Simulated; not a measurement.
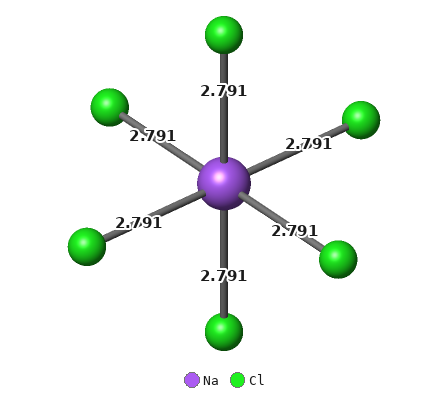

The surroundings of site Na1 (at 0.000, 0.000, 0.000) in NaCl in space group Fm-3m, with bond lengths in Å.

Origin of the cell: the end point of a relaxation with the program, DFT PBE+D3(BJ), scalar-relativistic, plane waves, PAW.

```
Na Cl
1.0
     5.58133    0.00000    0.00000
     0.00000    5.58133    0.00000
     0.00000    0.00000    5.58133
Na Cl
4 4
Direct
  0.00000 0.00000 0.00000
  0.00000 0.50000 0.50000
  0.50000 0.00000 0.50000
  0.50000 0.50000 0.00000
  0.50000 0.00000 0.00000
  0.50000 0.50000 0.50000
  0.00000 0.00000 0.50000
  0.00000 0.50000 0.00000
```

Bond valence s = exp((R0 − d)/b), R0 fitted to published crystal structures with b = 0.37 Å; R0 in Å: Na+–Cl 2.166.

Q: Calculate the bond-valence sum of Na1 from the bonds drawn.

A: 6 × 0.185 = 1.11 v.u., against a formal valence of 1: overbonded (bonds short for this ion) by 0.11.

Q: And over the whole structure?

A:
```tsv
site	x, y, z	formal valence	bond-valence sum	difference
Na1	0.000, 0.000, 0.000	+1	1.11	0.11
Cl1	0.500, 0.000, 0.000	−1	1.11	0.11
```

These sums include all anions within 5 Å. The global instability index (root mean square of the differences over all atoms) is 0.11 v.u.: moderate strain, common in real structures. Cells relaxed with PBE tend to have slightly long bonds, which would lower such sums; a cell held at other lengths needn't follow.

The PBE+D3(BJ) cell relaxation behind this (2 atoms in its input) took 3.4 s on one thread of Arm Neoverse V1, with a peak memory of 0.28 GiB. Launch command: `dft run input.yaml --threads 1 --pin off --max-ram 2048MiB --backend cpu --events-out ev --progress --plain --runs-dir out`. The host was shared with other jobs. The program was a development build.
